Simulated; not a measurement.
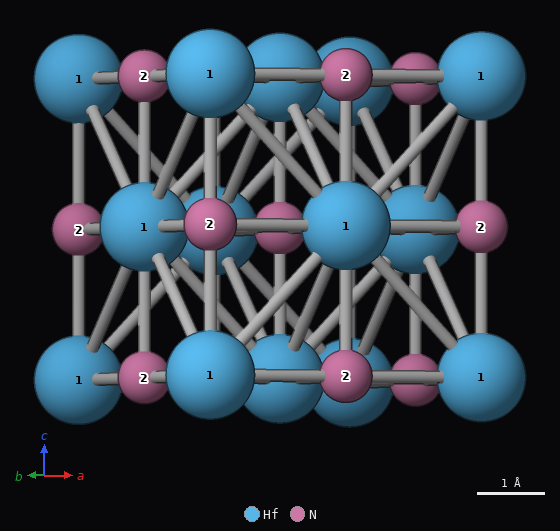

The starting point is a crystal of HfN (set up in Fm-3m). The picture is a ball-and-stick view of the conventional cell (4 times the calculation's cell), seen from a free direction. Lengths and directions refer to the drawn axes.

The calculation used an electronic-structure code, DFT, PBE, PAW with the program's default frozen-core files, scalar-relativistic. Set-up: plane-wave cutoff 420 eV; k-point mesh 10 × 10 × 10; occupations fermi dirac; smearing width 0.03 eV; no spin polarisation.

Change: All lengths are scaled by −1.4 % (volume −4.0 %), the atoms keeping their fractional coordinates. No relaxation follows.

Predict the response.

Answer. Near-neighbour distances before and after: Hf–Hf 3.195 → 3.152 Å, Hf–N 2.259 → 2.228 Å. The space group stays Fm-3m (No. 225). The energy rises by 33.3 meV per atom. The pressure goes from 5.4 to 18.1 GPa. All forces vanish by symmetry.

The changed structure in the same view:

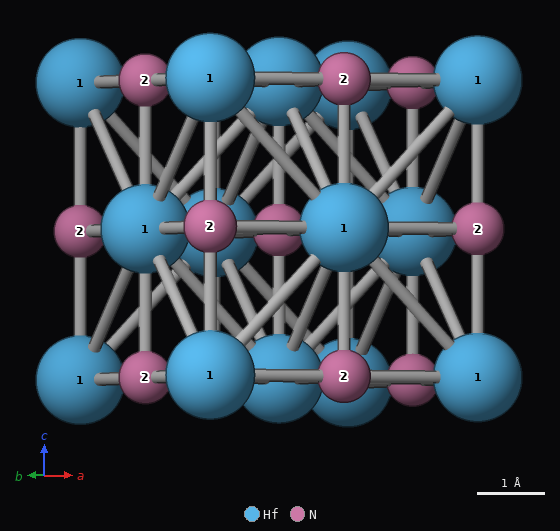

Of two timed runs behind this (inputs of 2 atoms), the shorter took 2 s of wall time and the longer 11 s, on one thread of Intel Xeon 6975P-C (Granite Rapids), where recorded. Some hosts were shared with other jobs. The program was a development build.
